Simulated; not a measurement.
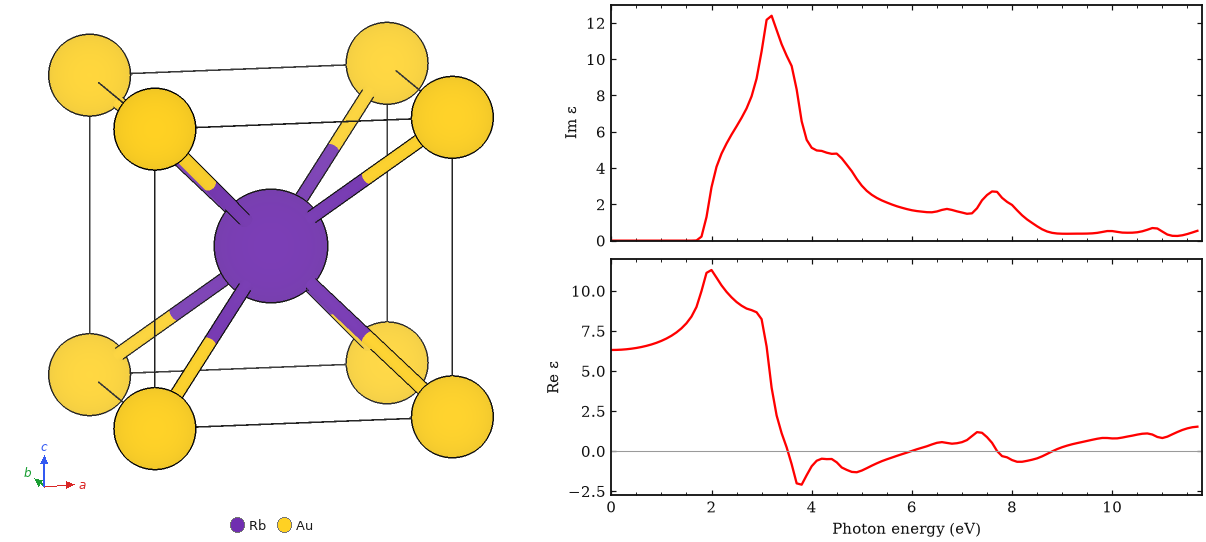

Imaginary and real parts of the dielectric function from interband transitions, 14×14×14 mesh, 0.1 eV broadening. The structure is drawn too.

This input was run:

```
crystal:
  lattice:
    - [4.1952335051, 0.0, 0.0]
    - [0.0, 4.1952335051, 0.0]
    - [0.0, 0.0, 4.1952335051]
  atoms:
    - { symbol: Rb, position: [0.5, 0.5, 0.5] }
    - { symbol: Au, position: [0.0, 0.0, 0.0] }
basis:
  ecutwfc: 420
kpoints:
  mp_grid: { grid: [10, 10, 10] }
hamiltonian:
  xc: pbe
scf:
  occupations: { method: gaussian, width: 0.01 }
  n_extra_bands: 12
output:
  eigenvalues: true
  optics: { e_range: [0, 14], sigma: 0.1, nscf_kmesh: { grid: [14, 14, 14] } }
checkpoint:
  read: start.run
  write: ck
  compress: false
  write_wavefunctions: false
  write_every: 100000
```

Run as:
```bash
dft run input.yaml --threads 1 --pin off --max-ram 3072MiB --backend cpu --events-out ev --progress --plain --runs-dir out
```

> Where does absorption set in?

The smallest direct gap is 1.84 eV; Im ε reaches a twentieth of its peak at about 1.9 eV.

> Is the response isotropic?

All three diagonal components agree, so the response is isotropic.

Independent particles: no excitons or local fields. Re ε holds only the bands summed; completed, the static electronic values are 6.58. Spin-orbit coupling is left out, which matters for Au.

Timing: the PBE single point behind this (2 atoms in its input) took 26 s on one thread of Intel Xeon 6975P-C (Granite Rapids), with a peak memory of 0.98 GiB. The host was shared with other jobs. The program was a development build.
